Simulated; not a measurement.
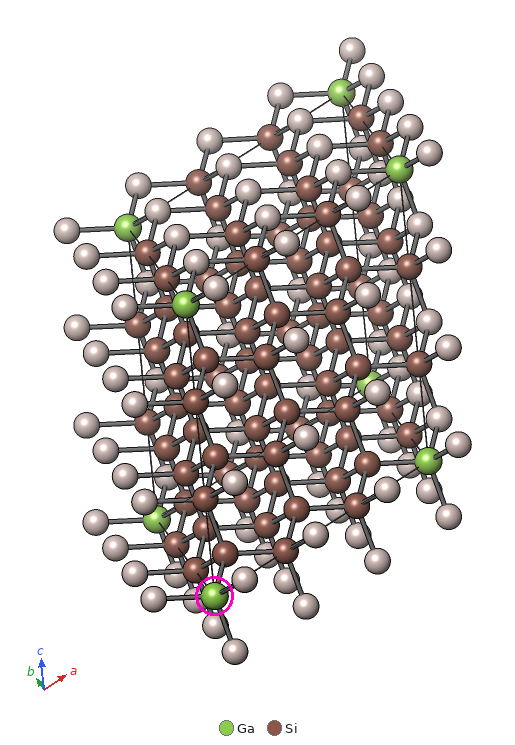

The image is a ball-and-stick drawing of a crystal, viewed slightly off an axis. The simulation cell is outlined; an atom on or near a face, edge or corner is repeated at each equivalent position. Bonded neighbours in the next cells are drawn too, in fainter colours.

Unit-cell dimensions: a = 11.520 Å, b = 11.520 Å, c = 11.520 Å, α = 60.00°, β = 60.00°, γ = 60.00°.

Contacts drawn as bonds: Ga–Si up to 3.03 Å, Si–Si up to 2.58 Å (cut-off distances).

The composition is GaSi₅₃.

### State the lattice type.

Face-centred cubic.

### Look at the ringed atom: what is it and what does it bond to?

It is the only gallium atom in the cell, bonded to four Si in a tetrahedral arrangement at about 2.4 Å.

### Describe the bonded network.

The bonds build a three-dimensional framework.

### State the coordination numbers.

Coordination numbers from the bonds drawn: Si 4.

Origin of the cell: a measured structure from the Crystallography Open Database, repeated into a supercell with a point defect put in. The atoms were relaxed in a fixed cell with the program, DFT, PBE, plane-wave PAW, scalar-relativistic, frozen cores.

The run behind this (54 atoms in its input) took 24 s (wall time) on 4 threads of AMD EPYC 9R45 (Zen 5), with a peak memory of 3.7 GiB. Command: `dft run input.yaml --threads 4 --pin off --max-ram 8192MiB --backend cpu --events-out ev --progress --plain --runs-dir out`. The host was shared, and the program was a development build.
